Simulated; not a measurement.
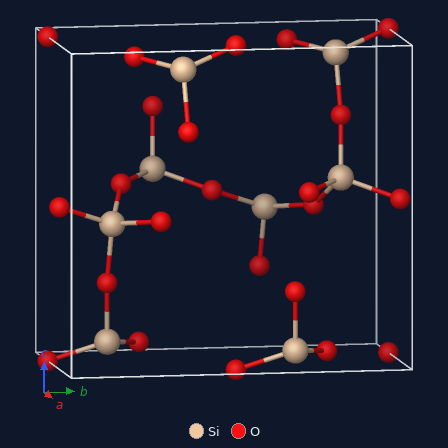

System: SiO₂, space group C222_1 (No. 20). The picture shows the conventional cell.

Structure:
```yaml
crystal:
  lattice:
    - [5.04701, 0.00000, -0.02354]
    - [0.00000, 8.40414, 0.00000]
    - [-2.50301, 0.00000, 4.46072]
  atoms:
    - { symbol: Si, position: [0.59370, 0.93855, 0.32892] }
    - { symbol: Si, position: [0.40630, 0.43855, 0.67108] }
    - { symbol: Si, position: [0.26458, 0.06395, 0.67074] }
    - { symbol: Si, position: [0.73542, 0.56395, 0.32926] }
    - { symbol: O, position: [0.90389, 0.04064, 0.43480] }
    - { symbol: O, position: [0.09611, 0.54064, 0.56520] }
    - { symbol: O, position: [0.33563, 0.00117, 0.99977] }
    - { symbol: O, position: [0.53112, 0.46194, 0.43524] }
    - { symbol: O, position: [0.34314, 0.25125, 0.68639] }
    - { symbol: O, position: [0.66437, 0.50117, 0.00023] }
    - { symbol: O, position: [0.46888, 0.96194, 0.56476] }
    - { symbol: O, position: [0.65686, 0.75125, 0.31361] }
```

Input of one of the runs behind the figure:
```
crystal:
  lattice:
    - [4.9960221689, 0.0, -0.023304322]
    - [0.0, 8.3192417374, 0.0]
    - [-2.4777214553, 0.0, 4.415657342]
  atoms:
    - { symbol: Si, position: [0.5936986808, 0.938554051, 0.3289205432] }
    - { symbol: Si, position: [0.4063013192, 0.438554051, 0.6710794568] }
    - { symbol: Si, position: [0.2645817454, 0.0639487008, 0.6707366786] }
    - { symbol: Si, position: [0.7354182546, 0.5639487008, 0.3292633214] }
    - { symbol: O, position: [0.9038893516, 0.0406406673, 0.434798876] }
    - { symbol: O, position: [0.0961106484, 0.5406406673, 0.565201124] }
    - { symbol: O, position: [0.3356307532, 0.0011656326, -0.000230619] }
    - { symbol: O, position: [0.5311237928, 0.4619395425, 0.4352408054] }
    - { symbol: O, position: [0.3431446483, 0.2512524057, 0.6863919352] }
    - { symbol: O, position: [0.6643692468, 0.5011656326, 1.000230619] }
    - { symbol: O, position: [0.4688762072, 0.9619395425, 0.5647591946] }
    - { symbol: O, position: [0.6568553517, 0.7512524057, 0.3136080648] }
basis:
  ecutwfc: 420
kpoints:
  mp_grid: { grid: [6, 4, 6] }
hamiltonian:
  xc: pbe
scf:
  occupations: { method: gaussian, width: 0.02 }
output:
  forces: true
  stress: true
  eigenvalues: true
relax:
  adjacent_minimum: "off"
  f_tol: 0.01
  max_steps: 30
  cell: { stress_tol: 0.1, fix: [volume] }
```

Run as:
```bash
dft run input.yaml --threads 2 --pin off --max-ram 5120MiB --backend cpu --events-out ev --progress --plain --runs-dir out
```

Computed with an electronic-structure code: third-order Birch-Murnaghan fit to density functional energies at scaled volumes of the given relaxed cell, shape and atoms relaxed at each volume (as far as symmetry leaves them free); energies count from the fitted minimum; plane waves with PAW datasets, Γ-centred k mesh. Level: PBE, no spin polarisation.

- wave cutoff: 420 eV
- k mesh: 6×4×6
- occupations: Gaussian
- smearing width: 0.02 eV

Describe the result: the energy above the minimum, pressure and gap on the k mesh against volume. The volume takes the values 14.310, 14.782, 15.254, 15.726, 16.198 Å³/atom.

A third-order Birch–Murnaghan fit gives V0 = 15.69 Å³/atom, B0 = 19.2 GPa and B′ = 3.2. The energy above the minimum is 8.3 meV/atom at volume 14.310 Å³/atom and 0.9 meV/atom at 16.198 Å³/atom; the lowest computed point is at volume 15.726 Å³/atom (0.0 meV/atom), and no other minimum shows among the points. The pressure falls from 2.07 GPa at volume 14.310 Å³/atom to −0.60 GPa at 16.198 Å³/atom, and changes sign near 15.70 Å³/atom. The gap on the k mesh stays open and runs from 5.691 eV at volume 14.310 Å³/atom to 5.457 eV at 16.198 Å³/atom.

```tsv
volume (Å³/atom)	energy above the minimum (meV/atom)	pressure (GPa)	gap on the k mesh (eV)
14.310	8.3	2.07	5.691
14.782	3.4	1.27	5.640
15.254	0.8	0.59	5.579
15.726	0.0	-0.03	5.513
16.198	0.9	-0.60	5.457
```

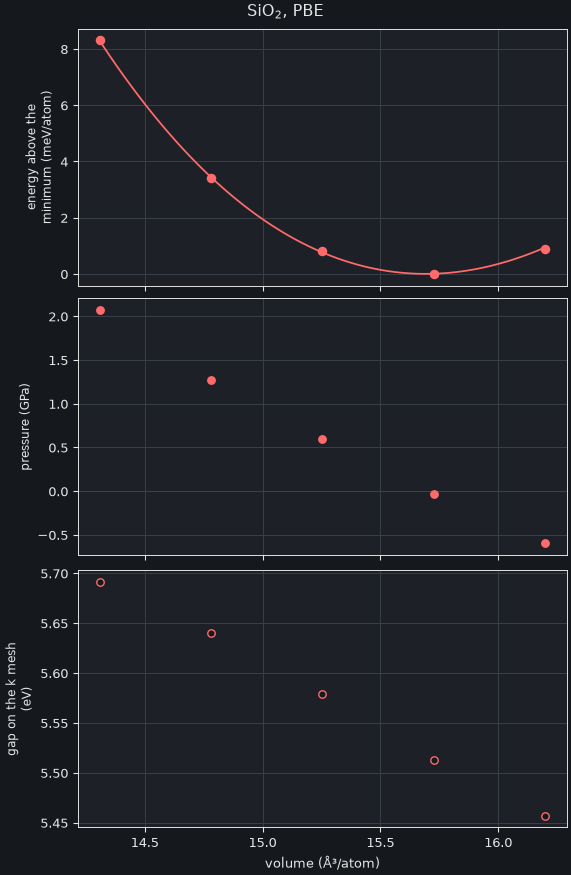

Wall-clock times with 12 atoms in the input, where recorded: PBE fixed-volume relaxation (4 runs), 80 to 92 s each on 2 threads of Intel Xeon at 2.6 GHz (Ice Lake); PBE cell relaxation, 8.7 min on 2 threads of Arm Neoverse V2. Each time covers all that its run computed. The hosts were shared, and the program was a development build.
